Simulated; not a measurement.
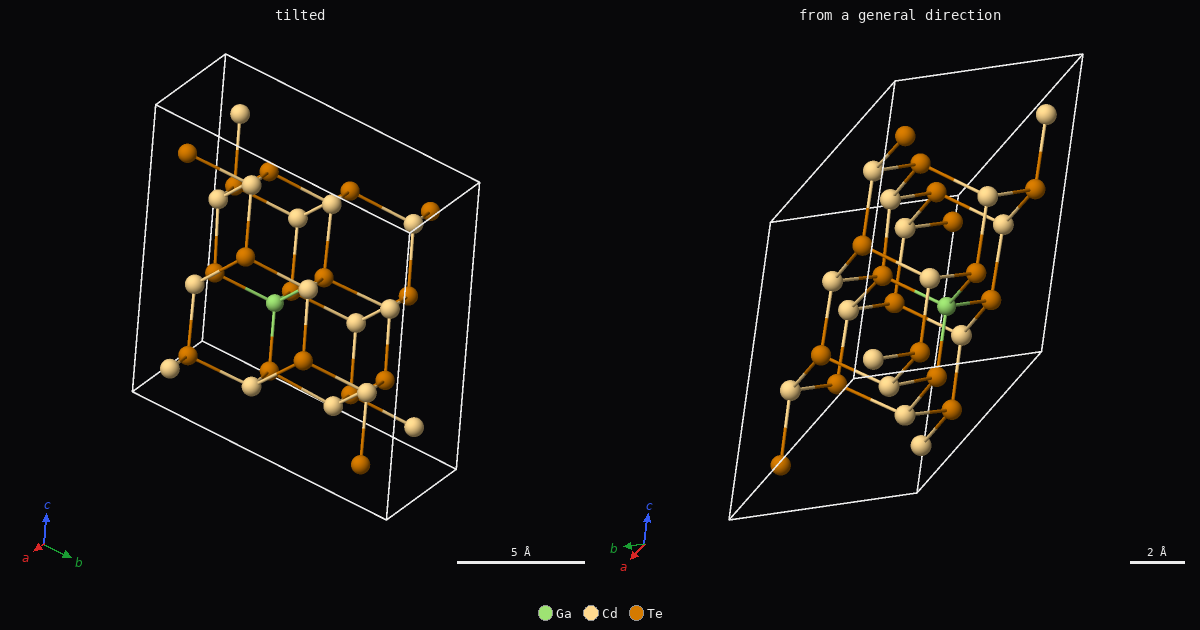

Structure drawing (ball-and-stick), viewed slightly off an axis and from a general direction. Atoms at the boundary of the supercell (the box) are drawn once for each face, edge or corner they touch. The host is CdTe, in a cell of 32 sites, and the cell carries a charge of +1.

Question: Which defect is modelled here, and what are its neighbours?

Answer: Gallium on a cadmium site (a substitutional impurity). It is bonded to four Te in a tetrahedral arrangement at about 2.7 Å.

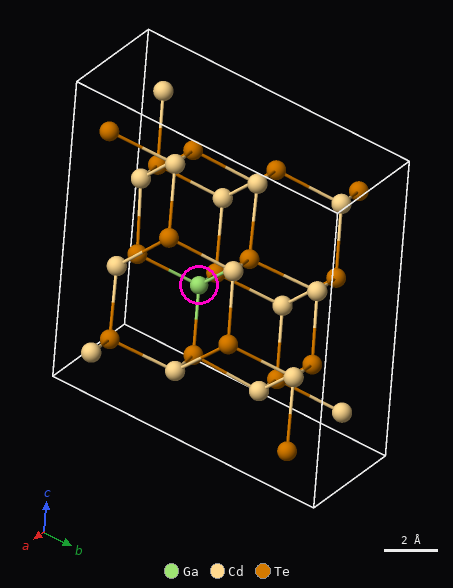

The same cell with a ring at the defect's site.

The atoms were relaxed in the host's cell with DFT PBE, scalar-relativistic, plane waves, PAW.

Time and hardware: the PBE relaxation behind this (32 atoms in its input) needed 1.8 min (wall time) on 8 threads of Arm Neoverse V1, with a peak memory of 3.8 GiB. The machine was shared, and the program was a development build.
